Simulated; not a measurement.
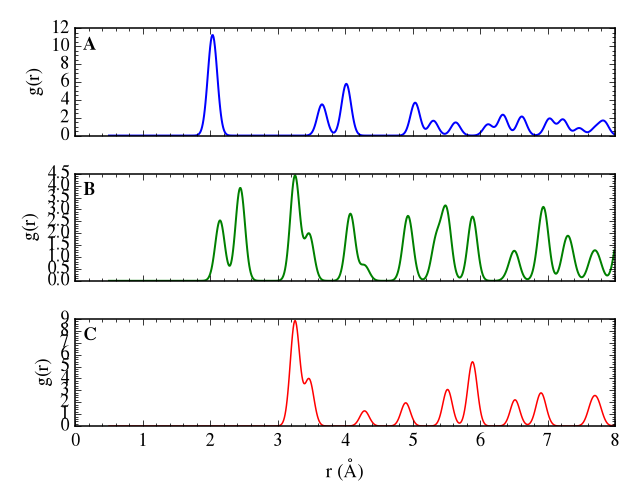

Calculated partial radial distribution functions of ZrH2, each distance broadened by a Gaussian of σ = 0.07 Å. Structure used: the end point of a relaxation at fixed volume with DFT r2SCAN, scalar-relativistic, plane waves, PAW.

```cif
data_structure
_symmetry_space_group_name_H-M 'I4/mmm'
_symmetry_Int_Tables_number 139
_cell_length_a 3.4676
_cell_length_b 3.4676
_cell_length_c 4.2948
_cell_angle_alpha 90.000
_cell_angle_beta 90.000
_cell_angle_gamma 90.000
_cell_volume 51.64
loop_
_atom_site_label
_atom_site_type_symbol
_atom_site_symmetry_multiplicity
_atom_site_Wyckoff_symbol
_atom_site_fract_x
_atom_site_fract_y
_atom_site_fract_z
_atom_site_occupancy
Zr1 Zr 2 a 0.00000 0.00000 0.00000 1
H1 H 4 d 0.50000 0.00000 0.75000 1
```

### Assign each lettered curve to its atom pair.

panel A is Zr–H (first distance 2.04 Å); panel B is H–H (first distance 2.15 Å); panel C is Zr–Zr (first distance 3.26 Å).

### Tabulate the first and second shells, merging distances less than 0.12 Å apart and averaging over sites.

```csv
pair,first shell (Å),neighbours in it,second shell (Å),neighbours in the second
Zr–H,2.04,8 H per Zr,3.66,8
H–H,2.15,2 H per H,2.45,4
Zr–Zr,3.26,8 Zr per Zr,3.47,4
```

Timing: the r2SCAN fixed-volume relaxation behind this (3 atoms in its input) took 57 s of wall time on one thread of Arm Neoverse V1. The command was `dft run input.yaml --threads 1 --pin off --max-ram 2560MiB --backend cpu --events-out ev --progress --plain --runs-dir out`. The host was shared with other jobs. The program was a development build.
